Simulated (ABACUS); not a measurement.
**A series of single points on CdTe**

System: CdTe (P6₃mc, 4 atoms in the cell).
Method: Kohn-Sham DFT of a periodic cell, PBEsol, PseudoDojo NC SR 0.4.1 PBEsol standard, no spin polarisation (ABACUS 3.10.1).

The 7 runs differ only in the geometry, by an even scaling of the cell at fixed fractional positions. The structure derives from a Materials Project entry.

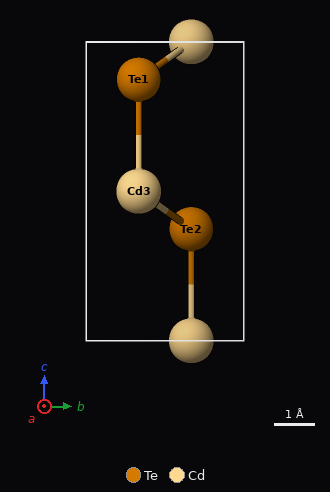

Figure 1. The structure of run 4 (ball-and-stick view of the cell of the calculation, along the a axis; atoms are numbered from 1 in the order of the input). An atom can appear more than once, as a periodic image.

## The input of run 4
```
INPUT_PARAMETERS
suffix              CdTe
calculation         scf
basis_type          pw
pseudo_dir          ./
symmetry            1
dft_functional      pbesol
ecutwfc             103
pseudo_rcut         7
nspin               1
nbands              44
ks_solver           dav
smearing_method     fd
smearing_sigma      0.00367493
scf_thr             1e-08
scf_nmax            100
mixing_type         broyden
mixing_beta         0.7
cal_force           1
cal_stress          1
kpar                4
```

## File STRU of run 4
```
ATOMIC_SPECIES
Te 127.6000 Te.upf
Cd 112.4140 Cd.upf

LATTICE_CONSTANT
1.8897261246

LATTICE_VECTORS
4.6332671542 0.0000000000 0.0000000000
-2.3166335771 4.0125270580 0.0000000000
0.0000000000 0.0000000000 7.6024321800

ATOMIC_POSITIONS
Direct

Te
0.0
2
0.6666666667 0.3333333333 0.8746354400 1 1 1
0.3333333333 0.6666666667 0.3746354400 1 1 1

Cd
0.0
2
0.6666666667 0.3333333333 0.5003645600 1 1 1
0.3333333333 0.6666666667 0.0003645600 1 1 1
```

## File KPT of run 4
```
K_POINTS
0
Gamma
7 7 4 0 0 0
```

Command:
```bash
OMP_NUM_THREADS=1 mpirun -np 4 abacus > log
```

Run 5 differs from it as follows:
```diff
-4.6332671542 0.0000000000 0.0000000000
--2.3166335771 4.0125270580 0.0000000000
-0.0000000000 0.0000000000 7.6024321800
+4.6639519369 0.0000000000 0.0000000000
+-2.3319759684 4.0391008593 0.0000000000
+0.0000000000 0.0000000000 7.6527808803
```

## Results, with one run withheld

| run | volume per atom (Å³) | free energy per atom, from the lowest run given (meV) | pressure (GPa) | gap on the mesh (eV) |
| --- | --- | --- | --- | --- |
| 1 | 33.214 | 3.81 | 1.32 | 0.77 |
| 2 | 33.921 | 0.00 | 0.37 | 0.71 |
| 3 | 34.628 | 0.15 | −0.48 | 0.65 |
| 4 | 35.334 | 3.82 | −1.22 | 0.58 |
| 5 | 36.041 | ? | ? | ? |
| 6 | 36.748 | 20.15 | −2.48 | 0.47 |
| 7 | 37.454 | 32.15 | −3.00 | 0.41 |

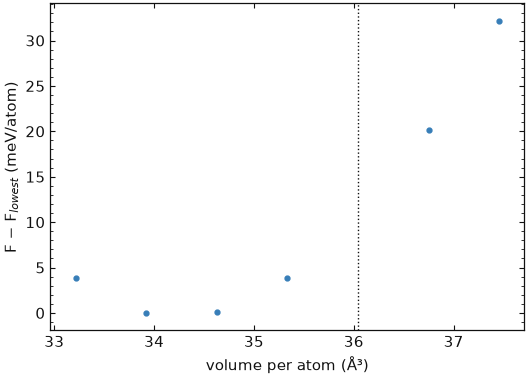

Figure 2. Free energy per atom of the runs given; the dotted line marks run 5.

Fit the runs given and predict run 5.

A cubic polynomial in V^(−2/3) (the Birch–Murnaghan form), fitted to the 6 runs given, misses them by at most 0.01 meV per atom. With x = V^(−2/3) − 0.09317 Å⁻², it reads F = 2.6278 − 3620.3 x + 1.0772e+06 x² + 4.5166e+06 x³ (meV per atom). At run 5 it gives 10.60 meV per atom, and the run itself gives 10.60. The slope of the fit gives a pressure −dF/dV of −1.86 GPa there, and the run prints −1.89 GPa. The fit has its minimum at 34.242 Å³ per atom, where V d²F/dV² gives 41.1 GPa. Cell shape and fractional positions are held, so this is the stiffness under even scaling; the relaxed bulk modulus wasn't computed. The gap on the mesh goes, without turning, from 0.77 eV in run 1 to 0.41 eV in run 7; run 5 has 0.53 eV. These are gaps of this functional on this mesh, which can miss the band edges; they aren't the measured gap.

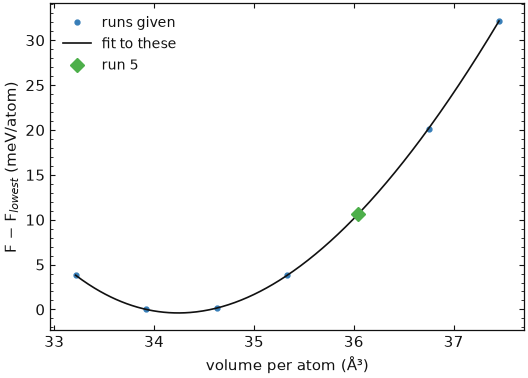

Figure 3. The fit and the withheld run.

## Some lines of the output (run 5)
```
[...]
                          Volume (Bohr^3) = 972.87
                             Volume (A^3) = 144.164
 E_Fermi        0.5097909564         6.9360617960
 E_Fermi        0.5156008883         7.0151099745
 E_Fermi        0.5158319803         7.0182541431
 E_Fermi        0.5153964064         7.0123278554
 E_Fermi        0.5157399628         7.0170021803
 E_Fermi        0.5158163746         7.0180418164
 E_KS(sigma->0) -1119.6570970479     -15233.7163259898
 E_Fermi        0.5158468700         7.0184567275
 final etot is -15233.716357 eV
 EFERMI = 7.0184567275 eV
 TOTAL-PRESSURE: -18.895281 KBAR
 !FINAL_ETOT_IS -15233.7163572916470002 eV
```

Timing: 7 timed runs behind this (PBEsol equation of state; inputs of 4 atoms) took 86 to 91 s of wall time each (median 90 s), on 4 MPI ranks of AMD EPYC 9R45 (Zen 5). The hosts were shared with other jobs, which can slow a run.
